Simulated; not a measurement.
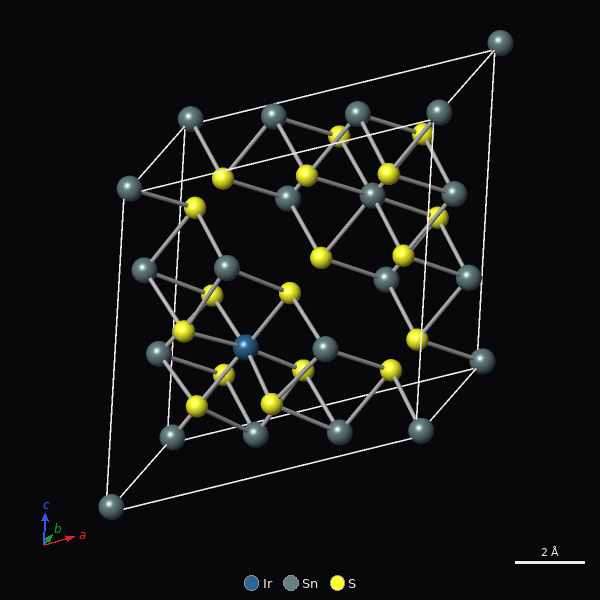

This ball-and-stick model is shown slightly off an axis. Thin lines show the supercell, with boundary atoms drawn in all their periodic places. The host is SnS2, in a cell of 27 sites, and the cell carries a charge of +1.

**Where does the cell differ from the host, and how?**

Iridium on a tin site (a substitutional impurity). It is bonded to six S in an octahedral arrangement at about 2.3 to 2.4 Å.

Theory: DFT PBE, scalar-relativistic, plane waves, PAW. Numerical settings: wavefunction cutoff 420 eV, k-points on a 2×2×2 grid, Gaussian smearing of 0.01 eV, collinear spins.

**Is there a net moment in the defective cell?**

Yes, 2.0 μB in the cell.

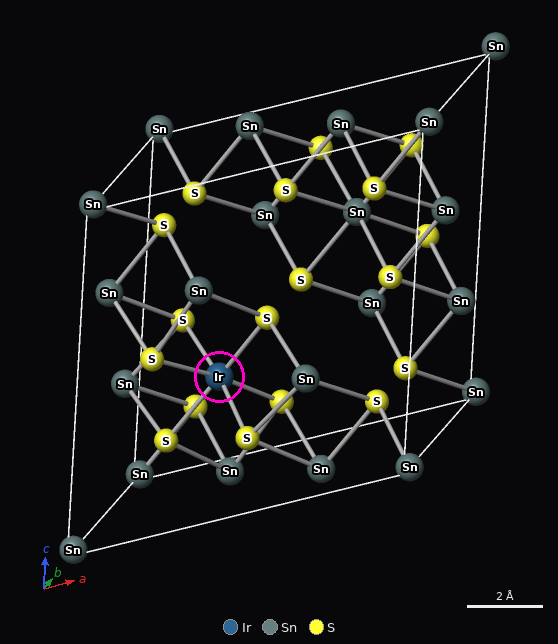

The same cell with a ring at the defect's site.

The atoms were relaxed in the host's cell with DFT PBE, scalar-relativistic, plane waves, PAW.

Run time: the PBE relaxation behind this (27 atoms in its input) took 11 min (wall time) on 4 threads of virtual AMD Turin (Zen 5), with a peak memory of 2.6 GiB. The machine was shared, so the time is rough. The program was a development build.
